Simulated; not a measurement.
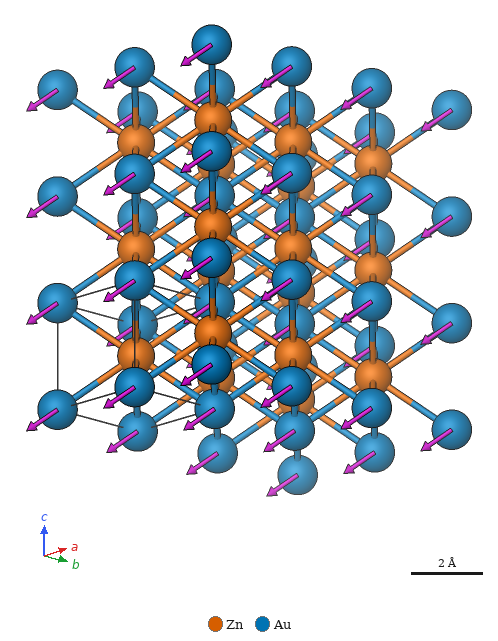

A scan of a crystal of ZnAu (Pm-3m): the whole Au sublattice is shifted rigidly, towards the nearest copy of atom 1 (Zn) at 2.725 Å, all else fixed. The picture shows the reference cell. The purple arrows give the direction of positive displacement. The picture is a ball-and-stick view of the cell of the calculation, repeated 2 × 3 × 3 with one cell outlined, seen from a free direction.

All numbers below come from DFT PBEsol, scalar-relativistic, plane waves, PAW. Set-up: plane-wave cutoff 420 eV; k-point mesh 16 × 16 × 16; occupations gaussian; smearing width 0.15 eV; no spin polarisation. Energies (free energies at the smearing named) are counted from the cell as listed in its source, which wasn't relaxed.

```
Zn Au
1.0
     3.14700    0.00000    0.00000
     0.00000    3.14700    0.00000
     0.00000    0.00000    3.14700
Zn Au
1 1
Direct
  0.50000 0.50000 0.50000
  0.00000 0.00000 0.00000
```

> Predict the energy profile (the displacement: −0.1000, −0.0750, −0.0500, −0.0250, 0.0000, 0.0125, 0.0250, 0.0375, 0.0500, 0.0625, 0.0750, 0.0875, 0.1000 Å).

| displacement (Å) | ΔE (meV/cell) |
| --- | --- |
| −0.1000 | 17.0 |
| −0.0750 | 9.5 |
| −0.0500 | 4.2 |
| −0.0250 | 1.0 |
| 0.0000 | 0.0 |
| 0.0125 | 0.3 |
| 0.0250 | 1.0 |
| 0.0375 | 2.3 |
| 0.0500 | 4.2 |
| 0.0625 | 6.6 |
| 0.0750 | 9.5 |
| 0.0875 | 12.9 |
| 0.1000 | 17.0 |

Points that are alike by symmetry were computed once.

Of the computed points the lowest is at the displacement 0.00 Å, 0.0 meV/cell. The end points stand at 17.0 meV/cell (−0.10 Å) and 17.0 meV/cell (0.10 Å). A fit over the points gives a curvature at zero of about 3.3 eV/Å² per cell. The well is symmetric. At the highest point the shortest interatomic distance is 2.62 Å, against 2.73 Å in the reference. The distortion takes the space group from Pm-3m to R3m.

Time and hardware: 9 of the runs behind this (PBEsol single point; inputs of 2 atoms) took 4.8 to 31 s of wall time each (median 20 s), on one thread of Arm Neoverse V2. Launch command: `dft run input.yaml --threads 1 --pin off --max-ram 2560MiB --backend cpu --events-out ev --progress --plain --runs-dir out`. The hosts were shared, and the program was a development build.
